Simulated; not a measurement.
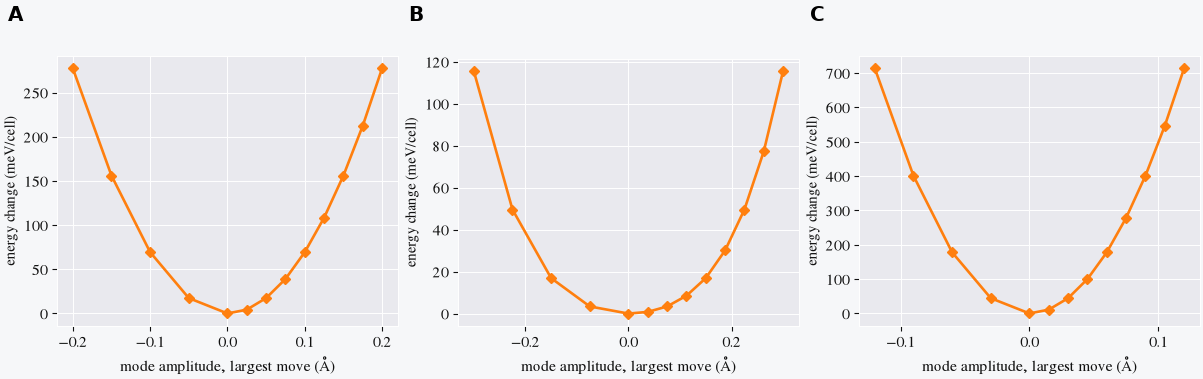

Each panel shows the energy change against mode amplitude for one of these solids: Al₂O₃, R-3 (No. 148), 8.7 Å³/atom; C, P6/mmm (No. 191), 8.2 Å³/atom; SiO₂, P6_422 (No. 181), 13.5 Å³/atom.

How it was computed, with an electronic-structure code: a normal mode of the cell frozen into a crystal at growing amplitude, by plane-wave density functional theory with PAW datasets, free energies less that of the undisturbed cell, pressure positive in compression; scalar-relativistic. Level: LDA, no spin polarisation.

Match the panels to the solids.

A is Al₂O₃ (energy change from 0.0 meV/cell to 277.5 meV/cell); B is SiO₂ (energy change from 0.0 meV/cell to 115.6 meV/cell); C is C (energy change from 0.0 meV/cell to 713.9 meV/cell).

Run times: 27 of the runs behind this (LDA single point) needed 2.8 to 56 s of wall time each (median 11 s), on 2 threads of AMD EPYC (Zen 3) or virtual AMD Turin (Zen 5). Shared hosts; development build.
